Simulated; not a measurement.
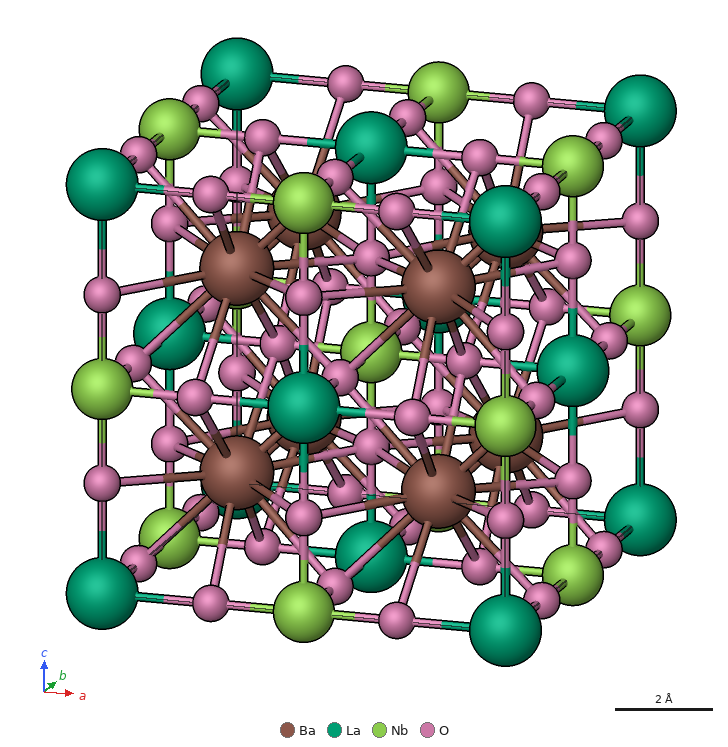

The image is a ball-and-stick drawing of a crystal, viewed slightly off an axis. Thin lines show the conventional unit cell, with boundary atoms drawn in all their periodic places.

The composition is Ba₂LaNbO₆.

Q: What is the name of this structure type?

A: Double perovskite (elpasolite, K₂NaAlF₆ type).

Q: Give the coordination environment of Nb.

A: Six O in an octahedral arrangement at about 2.0 Å.

Q: Describe the bonded network.

A: The bonds build a three-dimensional framework.

Origin of the cell: a structure based on an entry of the Materials Project, with elements exchanged, so it need not be a known form of the compound. Earlier steps of the study may have refined or changed the cell and positions. The program was used for an electronic-structure calculation on it.

Time and hardware: the PBE single point behind this (10 atoms in its input) took 0.81 s of wall time on 8 threads of Arm Neoverse V2, with a peak memory of 0.69 GiB. The host was shared, so the time is rough. The program was a development build.
